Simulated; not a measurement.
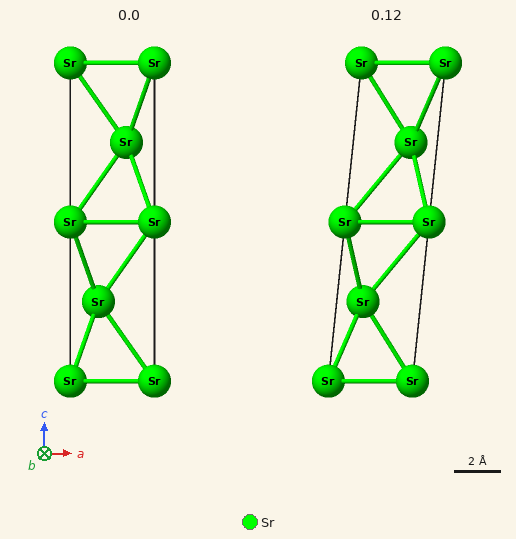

Crystalline Sr (set up in P6_3/mmc), under shear of c along a (cell held, atoms relaxed), with energies (extrapolated to zero smearing) counted from the relaxed crystal, which is the row at zero. The picture shows the first and the last member. A ball-and-stick model of the cell of the calculation, seen along the b axis.

Computed with an electronic-structure code: DFT PBE, scalar-relativistic, plane waves, PAW. (plane-wave cutoff 420 eV; k-point mesh 12 × 12 × 4; occupations gaussian; smearing width 0.1 eV; no spin polarisation; atoms relaxed in a fixed cell; force threshold 0.008 eV/Å)

```csv
strain,energy (meV/atom),a (Å),c (Å)
0.0,0.00,4.263,13.977
0.02,?,?,?
0.04,1.68,4.263,13.988
0.06,3.50,4.263,14.002
0.08,5.89,4.263,14.021
0.12,11.82,4.263,14.077
```

### One row is withheld. What does the calculation give there?

A parabola through three neighbouring rows (0.0, 0.04, 0.06) gives, with Lagrange weights, (0.3333)(0.00) + (1.0000)(1.68) + (−0.3333)(3.50) = 0.51 meV/atom. The calculation gives 0.42 meV/atom (a = 4.263 Å, c = 13.979 Å). The estimate is 0.09 meV/atom too high. From the first member to the last: Sr–Sr 4.274 → 4.541 Å, Sr–Sr 4.274 → 4.129 Å, Sr–Sr 4.274 → 4.210 Å.

The whole series:

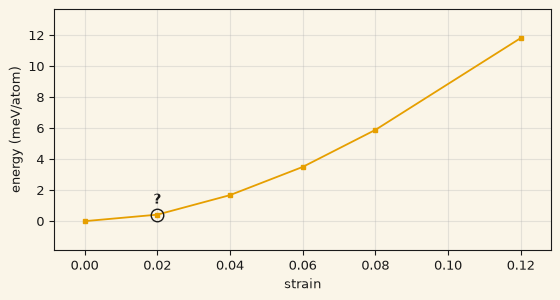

Wall time of the runs with 4 atoms in the input, where recorded: PBE single point, 12 s; PBE relaxation (5 runs), 64 s to 2.4 min each. They ran on one thread of Arm Neoverse V1. Launch command: `dft run input.yaml --threads 1 --pin off --max-ram 2560MiB --backend cpu --events-out ev --progress --plain --runs-dir out`. The times give a sense of scale, and aren't a controlled comparison. The hosts were shared, and the program was a development build.
